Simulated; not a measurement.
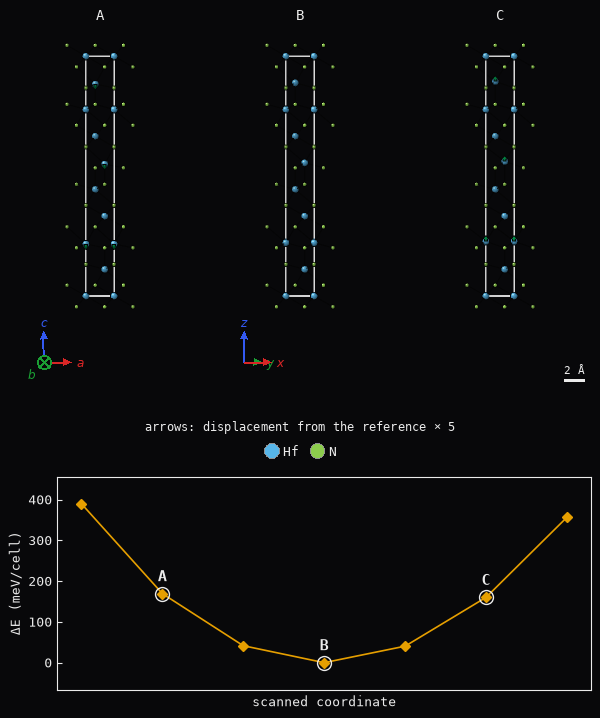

Frames of a one-coordinate scan of a crystal of Hf3N4 (R-3m). A ball-and-stick model of the conventional cell (3 times the calculation's cell), seen along the b axis. Green arrows: displacements from the reference. Lengths and directions refer to the drawn axes.

Method: DFT PBEsol, scalar-relativistic, plane waves, PAW. (plane-wave cutoff 420 eV; k-point mesh 12 × 12 × 12; occupations gaussian; smearing width 0.05 eV; no spin polarisation). Energies (free energies at the smearing named) are counted from the relaxed crystal.

Q: Which coordinate changes from frame to frame?

A: A Hf atom (one in each cell of 7 atoms) is moved along Cartesian [0 0 1], all else fixed. In the frames the displacement is −0.1333 Å (A), 0.00 Å (B), 0.1333 Å (C). The lowest computed point lies at the displacement 0.00 Å (0 meV/cell). At the ends of the scan the energy is 390 meV/cell (−0.20 Å) and 357 meV/cell (0.20 Å). The curvature at zero is about 19 eV/Å². The well is nearly symmetric. At the highest point the shortest interatomic distance is 1.98 Å, against 2.02 Å in the reference. The distortion takes the space group from R-3m to R3m.

Timing: 7 of the runs behind this (PBEsol single point; inputs of 7 atoms) took 36 to 96 s of wall time each (median 76 s), on 2 threads of Arm Neoverse V2 or Intel Xeon at 2.5 GHz (Skylake/Cascade Lake). The hosts were shared, and the program was a development build.
